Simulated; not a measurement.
# S: geometry relaxation

The run: geometry relaxation of S (R-3m, 1 atom in the cell). Method and program: DFT PBE, scalar-relativistic, plane waves, PAW, no spin polarisation.

The structure was made by swapping elements on the sites of another compound; it need not be a known phase. It belongs to a series of runs on one base structure; here: Te -> S on all its sites, cell and atoms relaxed. Figures and captions count atoms from 1; the log counts them from 0 in places.

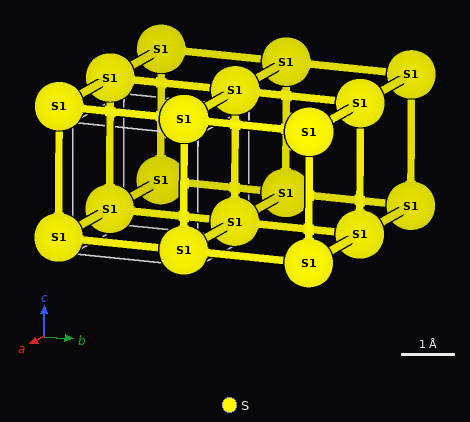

Fig. 1: The structure as given in the input (ball-and-stick view of the cell of the calculation, repeated 3 × 3 × 2, seen slightly off an axis; atoms are numbered from 1 in the order of the input).

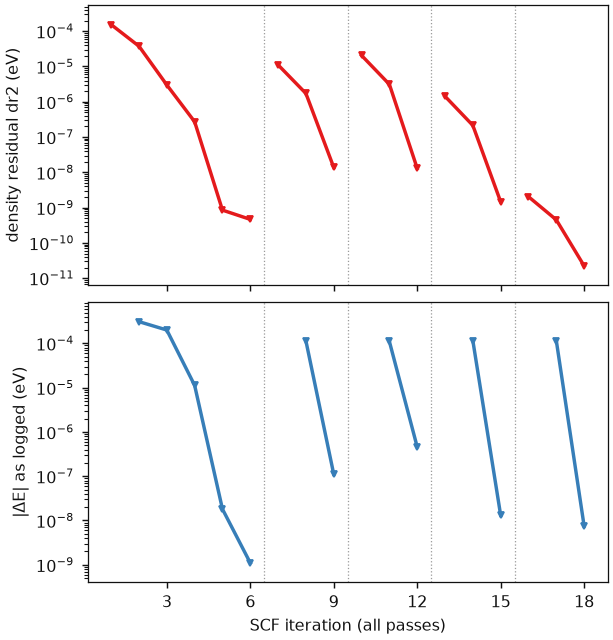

Fig. 2: Convergence of the self-consistent field: density residual dr2 and size of the energy change against the SCF iteration. The dotted lines part the SCF passes of the relaxation: geometry steps, rejected trials and re-solves on a re-selected basis. The 5 passes take 3 to 6 iterations each, 18 in all.

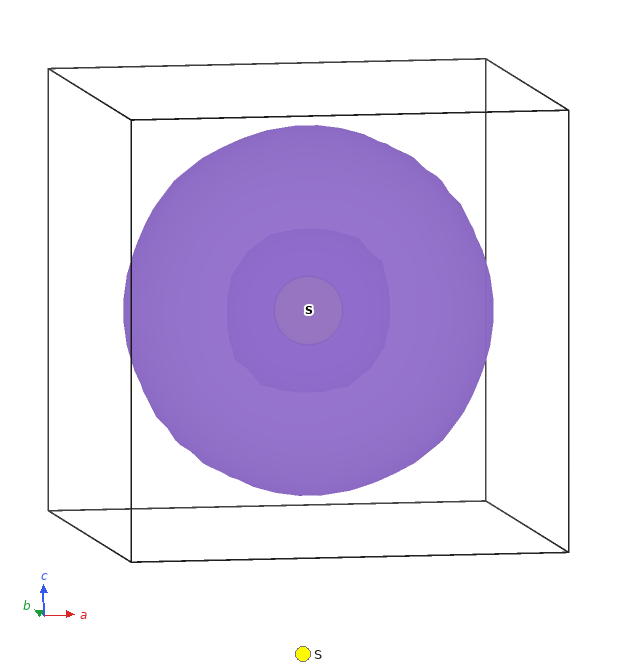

Fig. 3: Isosurface of the ELF at 0.65 (purple), seen slightly off an axis. Only the valence region is drawn (cores and ρ < 0.01 e/Å³ removed). Sticks mark near contacts. The outline is the cell set on symmetry axes. Values along some short contacts: S–S (2.58 Å): the ELF peaks at about 0.85 between the atoms. The fields are those of the smooth PAW valence density.

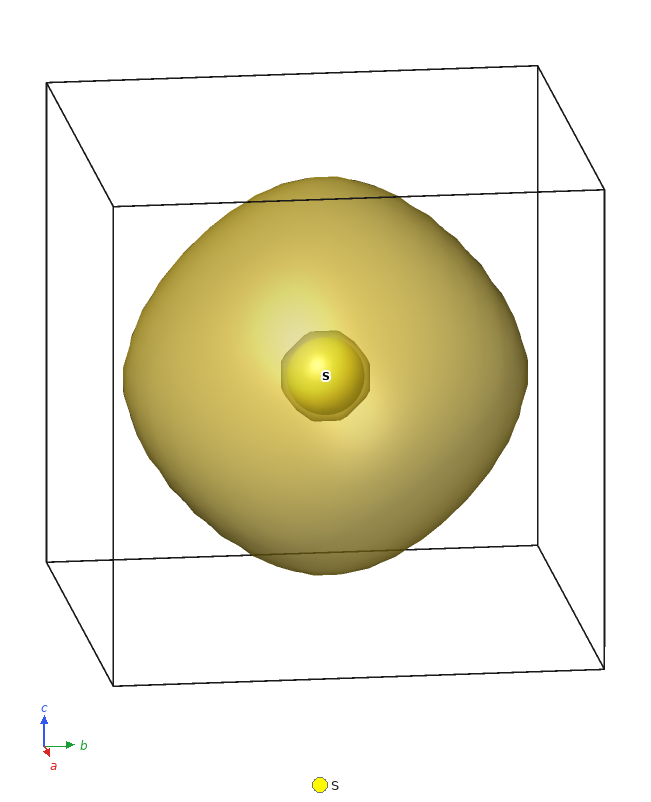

Fig. 4: Isosurface of the valence charge density (pseudo) at 0.5 e/Å³ (yellow), seen at an oblique angle. Sticks mark near contacts. The outline is the cell set on symmetry axes. At this value the density breaks into separate islands; it holds about 55 % of the electrons treated as valence. It is pinched off along the S–S (2.58 Å) contacts. On the grid the lowest density along these lines, outside the cores, is 0.39 e/Å³ (S–S, 2.58 Å).

The input that produced these results follows, with the program's output.

Input file:
```yaml
crystal:
  lattice:
    - [1.8323423657, 1.0579033581, 1.4734347136]
    - [-1.8323423657, 1.0579033581, 1.4734347136]
    - [0.0, -2.1158067161, 1.4734347136]
  atoms:
    - { symbol: S, position: [0.5, 0.5, 0.5] }
basis:
  ecutwfc: 420
kpoints:
  mp_grid: { grid: [18, 18, 18] }
hamiltonian:
  xc: pbe
scf:
  occupations: { method: gaussian, width: 0.1 }
output:
  forces: true
  stress: true
  eigenvalues: true
  write_density: true
  write_potential: true
  elf: true
  volumetric_format: npy
relax:
  adjacent_minimum: "off"
  f_tol: 0.01
  max_steps: 60
  cell: { stress_tol: 0.1 }
```

Command:
```bash
dft run input.yaml --threads 1 --pin off --max-ram 2560MiB --backend cpu --events-out ev --progress --plain --runs-dir out
```

Log:
```
Engine: dft, x86_64-unknown-linux-gnu
Pseudopotentials: kind: paw
Pseudopotential: S, paw, valence charge 6, recommended cutoff 420 eV (normal), S.paw
Functional definition: PBE
  parameter kappa = 0.804
  parameter beta = 0.06672455060314922
  exchange = pbe_x(kappa = kappa, mu = beta*pi^2/3)
  correlation = pbe_c(beta = beta)
Crystal: 1 atoms, lattice volume = 17.137 Å³
Basis set: ecut = 420 eV, 341 PW (Γ), exchange–correlation on 36×36×36 points (8 copies of the dense FFT grid, shifted against one another)
Bands: 7, of which v1, the nominal top of the filled ones, is band 3 counted from 1 (2 counted from 0)
Symmetry: 12 space group operations
Space group: R-3m (ITA 166), of the structure as read, at distance tolerance 2.6e-5 Å
k-points: 580 of 5832
Non-local potential: S, projectors of the file, l = 0: 2, l = 1: 2, l = 2: 2
PAW form: soft (Blöchl's): semilocal exchange-correlation on the pseudo side does not see the compensation charge
PAW one-centre angular grid: S, 110 points (default); XC on 64 Gauss nodes
Initial density: superposition of atomic densities (neutral atoms: chi_scale 0, normalization atom), corrected by the library's trained network
Initial wavefunctions: pseudopotential atomic-orbital guess
Functional: x = pbe(κ = 0.804, μ = 0.2195149727645171), c = pbe(β = 0.06672455060314922)
SCF iter   1: F=—  HF=-901.455210 eV  |F-HF|=—  |Δ(HF+E_count)|=         —  Δρ=1.47e-3  dr2=1.54e-4  ethr=1.77e-3  ⟨swp⟩=6.4  Hψ=36256  notcnv=0
preconditioner: auto → none  [metal: Δε(μ)=0.005 eV  Ē_g=15.265 eV  σ=0.100 eV  W_gap=0.03  n_scr=0 (ndim 8)  ℏωp=22.0 eV  f_vac=0.000  D(μ)=0.64/eV (n_scr^D=6)]
SCF iter   2: F=—  HF=-901.455521 eV  |F-HF|=—  |Δ(HF+E_count)|=   3.11e-4  Δρ=7.91e-4  dr2=3.76e-5  ethr=2.57e-6  ⟨swp⟩=2.5  Hψ=10475  notcnv=0
SCF iter   3: F=—  HF=-901.455722 eV  |F-HF|=—  |Δ(HF+E_count)|=   2.01e-4  Δρ=2.28e-4  dr2=3.00e-6  ethr=6.27e-7  ⟨swp⟩=2.4  Hψ=5692  notcnv=0
SCF iter   4: F=—  HF=-901.455733 eV  |F-HF|=—  |Δ(HF+E_count)|=   1.13e-5  Δρ=4.14e-5  dr2=2.72e-7  ethr=5.01e-8  ⟨swp⟩=2.2  Hψ=5604  notcnv=0
iter 5 did not close the SCF: its close was put off for the readings that it lacked (scf_convergence_deferred on its scf_iter line)
SCF iter   5: F=-901.455733 eV  HF=-901.455733 eV  |F-HF|=6.14e-10  |Δ(HF+E_count)|=   1.81e-8  Δρ=2.12e-6  dr2=8.49e-10  ethr=4.54e-9  ⟨swp⟩=2.2  Hψ=5694  notcnv=0
SCF iter   6: F=-901.455733 eV  HF=-901.455733 eV  |F-HF|=2.81e-10  |Δ(HF+E_count)|=   1.10e-9  Δρ=1.55e-6  dr2=4.64e-10  ethr=1.42e-11  ⟨swp⟩=4.6  Hψ=17693  notcnv=0
SCF 1 converged in 6 iterations: F = -901.455733 eV  dr2 = 4.64e-10
  greatest PAW one-centre occupation: 0.891 electrons in one spin orbital (limit 2), on the S atom at site 0 (counted from 0), in its partial waves of l = 0
relax step   1: F+E_penalty+E_count = -901.45573323 eV  Δ(F+E_penalty+E_count) = +0.000e0 eV  max|allowed force component| = 0.000e0 eV/Å  Δτ_max = 0.0000 Å  P = +0.400 GPa  Ω = 17.137 Å³  (6 SCF iters, dr2 threshold 1.00e-7 eV, accepted)
Crystal: 1 atoms, lattice volume = 17.203 Å³
Initial density: handed on by an earlier stage of this run
Initial wavefunctions: those handed on with the density
iter 1 solved again at ethr=1.12e-7 eV; its pass at ethr=3.10e-3 eV (dr2=6.69e-6 eV) is discarded
SCF iter   1: F=—  HF=-901.455836 eV  |F-HF|=—  |Δ(HF+E_count)|=         —  Δρ=3.14e-4  dr2=1.11e-5  ethr=1.12e-7  ⟨swp⟩=3.1  Hψ=38475  notcnv=0
preconditioner: auto → none  [metal: Δε(μ)=0.007 eV  Ē_g=15.242 eV  σ=0.100 eV  W_gap=0.04  n_scr=0 (ndim 8)  ℏωp=21.9 eV  f_vac=0.000  D(μ)=0.64/eV (n_scr^D=6)]
SCF iter   2: F=—  HF=-901.455950 eV  |F-HF|=—  |Δ(HF+E_count)|=   1.14e-4  Δρ=1.26e-4  dr2=1.72e-6  ethr=1.12e-7  ⟨swp⟩=1.6  Hψ=4876  notcnv=0
SCF iter   3: F=-901.455950 eV  HF=-901.455950 eV  |F-HF|=9.18e-9  |Δ(HF+E_count)|=   1.11e-7  Δρ=1.12e-5  dr2=1.38e-8  ethr=1.67e-9  ⟨swp⟩=5.7  Hψ=19399  notcnv=0
SCF 2 converged in 3 iterations: F = -901.455950 eV  dr2 = 1.38e-8
relax step   2: F+E_penalty+E_count = -901.45595007 eV  Δ(F+E_penalty+E_count) = -2.168e-4 eV  max|allowed force component| = 0.000e0 eV/Å  Δτ_max = 0.0000 Å  P = +0.078 GPa  Ω = 17.203 Å³  energy of the carried Pulay correction = -2.972e-6 eV  (3 SCF iters, dr2 threshold 1.00e-7 eV, accepted)
Crystal: 1 atoms, lattice volume = 17.238 Å³
iter 1 solved again at ethr=1.23e-7 eV; its pass at ethr=3.10e-3 eV (dr2=7.36e-6 eV) is discarded
SCF iter   1: F=—  HF=-901.455947 eV  |F-HF|=—  |Δ(HF+E_count)|=         —  Δρ=4.75e-4  dr2=2.06e-5  ethr=1.23e-7  ⟨swp⟩=3.0  Hψ=40132  notcnv=0
eigensolver tolerance schedule calibrated: the retry pair's looser diagonalisation under-reported the residual by θ = 0.64 (0.15/decade); ethr = c·dr2/N_el runs at the constant in force after the calibration composes with the one it found (an armed cap, an earlier calibration), c = 4.7e-2
preconditioner: auto → none  [metal: Δε(μ)=0.006 eV  Ē_g=15.231 eV  σ=0.100 eV  W_gap=0.03  n_scr=0 (ndim 8)  ℏωp=21.9 eV  f_vac=0.000  D(μ)=0.64/eV (n_scr^D=6)]
SCF iter   2: F=—  HF=-901.456058 eV  |F-HF|=—  |Δ(HF+E_count)|=   1.11e-4  Δρ=1.88e-4  dr2=3.12e-6  ethr=1.23e-7  ⟨swp⟩=1.3  Hψ=4244  notcnv=0
SCF iter   3: F=-901.456057 eV  HF=-901.456057 eV  |F-HF|=1.15e-8  |Δ(HF+E_count)|=   4.59e-7  Δρ=1.23e-5  dr2=1.30e-8  ethr=7.83e-10  ⟨swp⟩=5.8  Hψ=19716  notcnv=0
SCF 3 converged in 3 iterations: F = -901.456057 eV  dr2 = 1.30e-8
relax step   3: F+E_penalty+E_count = -901.45605728 eV  Δ(F+E_penalty+E_count) = -1.072e-4 eV  max|allowed force component| = 0.000e0 eV/Å  Δτ_max = 0.0000 Å  P = -0.086 GPa  Ω = 17.238 Å³  energy of the carried Pulay correction = -4.429e-6 eV  (3 SCF iters, dr2 threshold 1.00e-7 eV, accepted)
Crystal: 1 atoms, lattice volume = 17.221 Å³
iter 1 solved again at ethr=1.09e-8 eV; its pass at ethr=3.10e-3 eV (dr2=6.53e-7 eV) is discarded
SCF iter   1: F=—  HF=-901.455953 eV  |F-HF|=—  |Δ(HF+E_count)|=         —  Δρ=1.22e-4  dr2=1.43e-6  ethr=1.09e-8  ⟨swp⟩=3.2  Hψ=38765  notcnv=0
preconditioner: auto → none  [metal: Δε(μ)=0.014 eV  Ē_g=15.236 eV  σ=0.100 eV  W_gap=0.08  n_scr=0 (ndim 8)  ℏωp=21.9 eV  f_vac=0.000  D(μ)=0.64/eV (n_scr^D=6)]
SCF iter   2: F=—  HF=-901.456068 eV  |F-HF|=—  |Δ(HF+E_count)|=   1.16e-4  Δρ=4.87e-5  dr2=2.14e-7  ethr=1.09e-8  ⟨swp⟩=1.9  Hψ=5321  notcnv=0
SCF iter   3: F=-901.456068 eV  HF=-901.456068 eV  |F-HF|=1.36e-9  |Δ(HF+E_count)|=   1.31e-8  Δρ=4.16e-6  dr2=1.46e-9  ethr=4.88e-10  ⟨swp⟩=5.3  Hψ=18643  notcnv=0
SCF 4 converged in 3 iterations: F = -901.456068 eV  dr2 = 1.46e-9
relax step   4: F+E_penalty+E_count = -901.45606825 eV  Δ(F+E_penalty+E_count) = -1.097e-5 eV  max|allowed force component| = 0.000e0 eV/Å  Δτ_max = 0.0000 Å  P = -0.001 GPa  Ω = 17.221 Å³  energy of the carried Pulay correction = -3.600e-6 eV  (3 SCF iters, dr2 threshold 2.93e-8 eV, accepted)
Initial wavefunctions: pseudopotential atomic-orbital guess (no wavefunctions were taken with the density)
iter 1 solved again at ethr=7.80e-7 eV; its pass at ethr=3.10e-3 eV (dr2=4.68e-5 eV) is discarded
SCF iter   1: F=—  HF=-901.455957 eV  |F-HF|=—  |Δ(HF+E_count)|=         —  Δρ=6.71e-6  dr2=2.04e-9  ethr=7.80e-7  ⟨swp⟩=2.4  Hψ=47207  notcnv=0
eigensolver tolerance schedule: the retry pair's looser diagonalisation over-reported the residual by 22903.72 of it (diagonalisation noise at an unbounded share of the residual, at the tolerance the schedule requests for it); recorded, not acted on — ethr = c·dr2/N_el stays at c = 1.0e-1
SCF iter   2: F=—  HF=-901.456073 eV  |F-HF|=—  |Δ(HF+E_count)|=   1.16e-4  Δρ=3.39e-6  dr2=4.50e-10  ethr=3.40e-11  ⟨swp⟩=3.1  Hψ=7209  notcnv=0
SCF iter   3: F=-901.456073 eV  HF=-901.456073 eV  |F-HF|=1.64e-10  |Δ(HF+E_count)|=   7.48e-9  Δρ=5.96e-7  dr2=2.23e-11  ethr=1.00e-12  ⟨swp⟩=4.0  Hψ=16853  notcnv=0
SCF 5 converged in 3 iterations: F = -901.456073 eV  dr2 = 2.23e-11
relax step   5: F+E_penalty+E_count = -901.45607277 eV  Δ(F+E_penalty+E_count) = -4.528e-6 eV  max|allowed force component| = 0.000e0 eV/Å  Δτ_max = 0.0000 Å  P = -0.000 GPa  Ω = 17.221 Å³  stress off target by 4.40e-3 GPa  SCF on the basis re-selected at this cell (its energy is not comparable with the rows above)  (3 SCF iters)
basis re-selected at this cell: Δ(F+E_penalty+E_count) = -4.528e-6 eV, ΔP = +0.000 GPa vs the last step (what re-selecting the basis moved, of the pressure what is left beyond the Pulay correction that the steps carried, after the strain that the cell walked since its last selection, with what the two solves' SCF thresholds leave and, on support functions, any second-order correction that the steps lacked; it is no measure of the basis error at this ecutwfc). This SCF's stress stands 4.40e-3 GPa from its target on what of the cell is left free (relax.cell.stress_tol is 1.00e-1 GPa) and its largest allowed force component is 0.00e0 eV/Å (relax.f_tol is 1.00e-2 eV/Å): within both
SCF converged after 3 iterations
Free energy (F): -901.456073 eV
Harris-Foulkes:  -901.456073 eV  (|F-HF|=1.64e-10)
Internal energy: -901.452873 eV  (E = F + TS)
E sigma→0 (E₀):  -901.454473 eV
Entropy (-TS):   -0.003200 eV (-3.200 meV/atom)
Fermi energy:    8.382301 eV
--- Per-component energies (eV) ---
  E_band       = 8.524684
  E_kinetic    = 104.133935
  E_local      = -74.169931  (includes V_loc(G=0)·N_el)
  E_nonlocal   = 29.522502
  E_hartree    = 20.051836
  E_xc         = -96.104366
  E_vxc        = -86.175302  (∫ρ·V_xc dr)
  E_paw        = -600.104195  (= ΣΔE_a)
  E_vpaw       = -4.890175  (= ΣTr[D̂ρ^β])
  E_aug_tail   = 0.000002  (compensation charges beyond the density's cutoff)
  E_ewald      = -284.782657
  E_smearing   = -0.003200  (= −TS)
  E_closure    = 0.000000  (closes the sum)
  Σ components = -901.456073   (vs F -901.456073, Δ=0.00e0)
--- Forces (eV/Å), atoms counted from 1 ---
  atom   1  S     -0.00000000     0.00000000     0.00000000
  max |Σ_I F_I| component: 5.26e-31 eV/Å
--- Stress (GPa, compression-positive) ---
       -0.002827       0.000000      -0.000000
       -0.000000      -0.002827       0.000000
       -0.000000       0.000000       0.004398
  P = ⅓ Tr σ = -0.0004 GPa (-0.004 kbar)
--- Band table (eV; the first three rows and the last of 580) ---
  k-point 0: bands = ["-8.5643", "9.8534", "9.8548", "9.8548", "15.6178", "15.6178", "18.6887"]
  k-point 1: bands = ["-8.5100", "9.2914", "9.8903", "9.8912", "15.6630", "16.1070", "18.8967"]
  k-point 2: bands = ["-8.3486", "8.0230", "9.9975", "9.9985", "15.7963", "17.0366", "19.6258"]
  k-point 579: bands = ["-0.2076", "4.6063", "4.6063", "4.6091", "14.0847", "14.0847", "14.0882"]
--- Relaxed structure (4 steps of the walk, 4 accepted, 1 SCFs on fresh bases) ---
  F+E_penalty+E_count = -901.45607277 eV   max|allowed force component| = 0.000e0 eV/Å   (the final SCF, on the basis selected at the relaxed cell)
  cell:  # Å, volume = 17.2205 Å³
    - [1.8261444327340022, 1.0543249798349745, 1.4906855989420804]
    - [-1.8261444327340022, 1.0543249798349745, 1.4906855989420804]
    - [1.7686887230359022e-33, -2.1086499596193633, 1.4906855989778582]
  atoms:
    - { symbol: S, position: [0.5, 0.5, 0.5000000000000001] }
```

Trajectory as extended XYZ (Å, eV, eV/Å), 5 frames, from step=1 to step=5:
```
1
Lattice="1.8323 1.0579 1.4734 -1.8323 1.0579 1.4734 0.0000 -2.1158 1.4734" Properties=species:S:1:pos:R:3:forces:R:3 step=1 energy=-901.45573 pressure_GPa=0.40
S     0.0000    0.0000    2.2102    0.0000   0.0000   0.0000
1
Lattice="1.8318 1.0576 1.4801 -1.8318 1.0576 1.4801 0.0000 -2.1152 1.4801" Properties=species:S:1:pos:R:3:forces:R:3 step=2 energy=-901.45595 pressure_GPa=0.08
S     0.0000    0.0000    2.2201    0.0000   0.0000   0.0000
1
Lattice="1.8280 1.0554 1.4892 -1.8280 1.0554 1.4892 0.0000 -2.1108 1.4892" Properties=species:S:1:pos:R:3:forces:R:3 step=3 energy=-901.45606 pressure_GPa=-0.09
S     0.0000    0.0000    2.2337    0.0000   0.0000   0.0000
1
Lattice="1.8261 1.0543 1.4907 -1.8261 1.0543 1.4907 0.0000 -2.1086 1.4907" Properties=species:S:1:pos:R:3:forces:R:3 step=4 energy=-901.45607 pressure_GPa=-0.00
S     0.0000    0.0000    2.2360    0.0000   0.0000   0.0000
1
Lattice="1.8261 1.0543 1.4907 -1.8261 1.0543 1.4907 0.0000 -2.1086 1.4907" Properties=species:S:1:pos:R:3:forces:R:3 step=5 energy=-901.45607 pressure_GPa=-0.00
S     0.0000    0.0000    2.2360    0.0000   0.0000   0.0000
```

Summary:

| quantity | value |
| --- | --- |
| outcome | converged |
| space group (tolerance 0.01 Å) | R-3m (166) → Pm-3m (221) |
| electrons treated | 6 |
| free energy | −901.4561 eV |
| Fermi energy | 8.382 eV |
| gap on the k-point mesh | none (metallic) |
| pressure | 0.00 GPa |
| final volume | 17.22 Å³ |
| largest force (length of the vector) at the end | under 0.001 eV/Å |
| final cell | a = 2.582 Å, b = 2.582 Å, c = 2.582 Å, α = 90.01°, β = 90.01°, γ = 90.01° |
| hardware | 1 thread of AMD EPYC (Zen 3), 192 GiB of memory available, shared host |
| wall time | 32 s |
| peak memory | 0.43 GiB |
